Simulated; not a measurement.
A periodic structure is given below.

```
Al Ga N Mg
1.0
    10.28555    0.00000    0.00000
     0.00000    6.34444    0.00000
    -5.14278    0.00000    5.49445
Al Ga N Mg
8 8 16 2
Direct
  0.51775 0.50000 0.52252
  0.49973 0.00000 0.49973
  0.23589 0.76270 0.99464
  0.73589 0.73730 0.99464
  0.01775 0.00000 0.52252
  0.99973 0.50000 0.49973
  0.73589 0.26270 0.99464
  0.23589 0.23730 0.99464
  0.68528 0.23246 0.34524
  0.18528 0.26754 0.34524
  0.90353 0.00000 0.79907
  0.41357 0.00000 0.83573
  0.18528 0.73246 0.34524
  0.68528 0.76754 0.34524
  0.40353 0.50000 0.79907
  0.91357 0.50000 0.83573
  0.47688 0.25318 0.33344
  0.47688 0.74682 0.33344
  0.72241 0.00000 0.83816
  0.72694 0.50000 0.84282
  0.82704 0.00000 0.49776
  0.30996 0.00000 0.49641
  0.05530 0.75759 0.99990
  0.55530 0.74241 0.99990
  0.97688 0.75318 0.33344
  0.97688 0.24682 0.33344
  0.22241 0.50000 0.83816
  0.22694 0.00000 0.84282
  0.32704 0.50000 0.49776
  0.80996 0.50000 0.49641
  0.55530 0.25759 0.99990
  0.05530 0.24241 0.99990
  0.47834 0.50000 0.16083
  0.97834 0.00000 0.16083
```

Q: Characterise the structure given above.

A: Formula: MgAl$_{4}$Ga$_{4}$N$_{8}$. Space group: Cm (No. 8). Lattice: base-centred monoclinic. Atoms per cell: 34 (2 Mg, 8 Al, 8 Ga, 16 N). Each Al atom is coordinated by four N in a distorted tetrahedral arrangement at 1.83 to 2.00 Å. About every Ga there are four N in a distorted tetrahedral arrangement at 1.82 to 2.09 Å. The bonds build a three-dimensional framework.

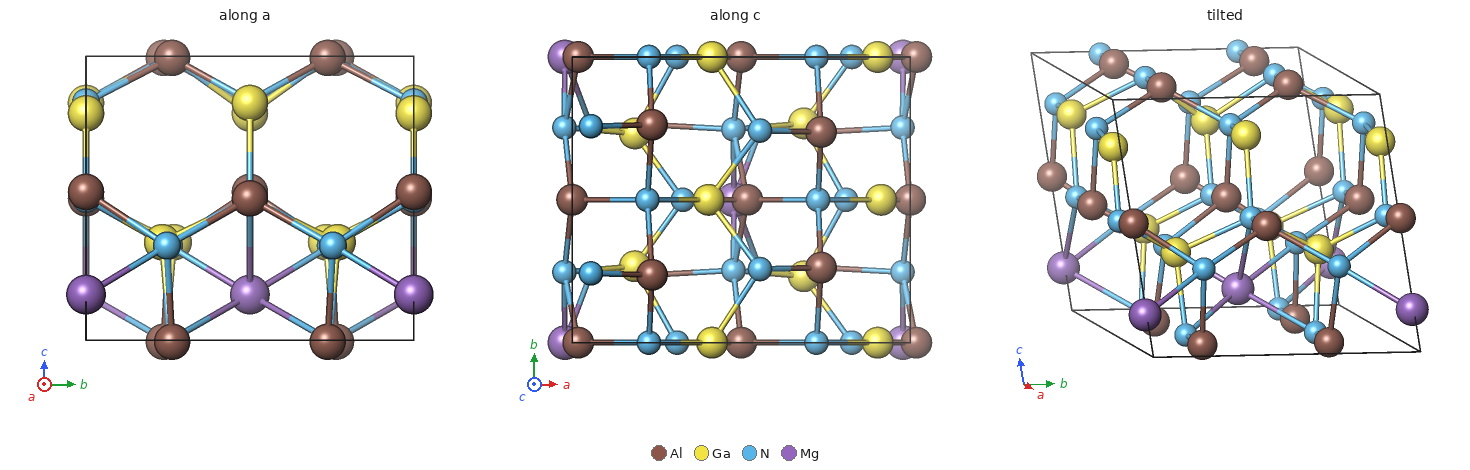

We look at a ball-and-stick model of the crystal along the a axis, along the c axis and slightly off an axis. The parallelepiped is the conventional unit cell.

The structure comes from a structure listed in the Materials Project, repeated into a supercell with a point defect put in. Later steps of the study changed the cell or its atoms. The program was used for an electronic-structure calculation on it.

Cost: the PBE path search behind this (17 atoms in its input) took 94 s of wall time on 4 threads of Intel Xeon 6975P-C (Granite Rapids), with a peak memory of 1.1 GiB. Command: `dft run input.yaml --threads 4 --pin off --max-ram 8192MiB --backend cpu --events-out ev --progress --plain --runs-dir out`. The host was shared with other jobs. The program was a development build.
